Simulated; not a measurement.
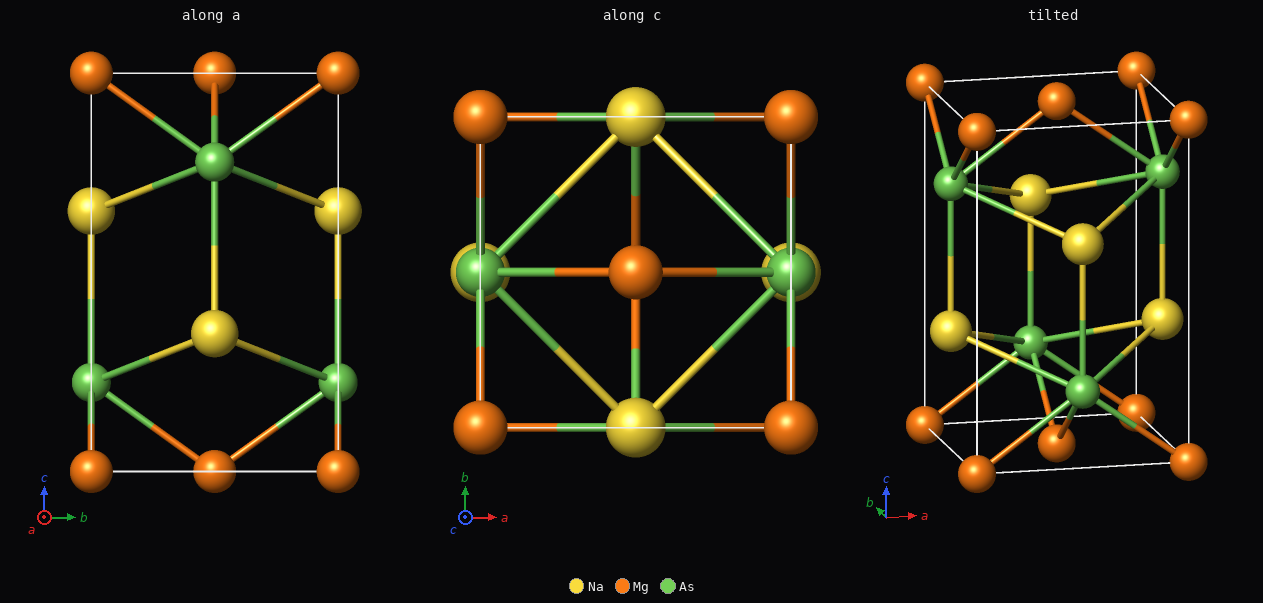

An orthographic ball-and-stick view of the structure, along the a axis, along the c axis and slightly off an axis. The frame is the conventional unit cell; atoms at its boundary are shown with their periodic copies.

Bonds are drawn for As–Mg up to 3.38 Å, As–Na up to 3.70 Å (cut-off distances).

What ratio of elements does the structure have?

Answer. NaMgAs. The cell holds 2 Na, 2 Mg, 2 As, counting shared atoms by their share.

Give the crystal system and centring.

Answer. Primitive tetragonal.

Which of the 230 space groups is it?

Answer. P4/nmm (No. 129), with Na on 2c, Mg on 2a and As on 2c.

Name the structure type.

Answer. PbFCl type.

In how many dimensions do the bonds extend?

Answer. With all bonds counted the structure is a three-dimensional framework. Leaving out the bonds to Na, what remains is MgAs layers parallel to (001).

Starting structure: a structure as deposited in the Crystallography Open Database. Earlier steps of the study may have refined or changed the cell and positions. An electronic-structure calculation with the program was run on it.

Run time: the PBEsol single point behind this (6 atoms in its input) needed 1.8 s of wall time on 4 threads (processor not recorded). Command: `dft run input.yaml --threads 4 --pin off --max-ram 5120MiB --backend cpu --events-out ev --progress --plain --runs-dir out`. The program was a development build.
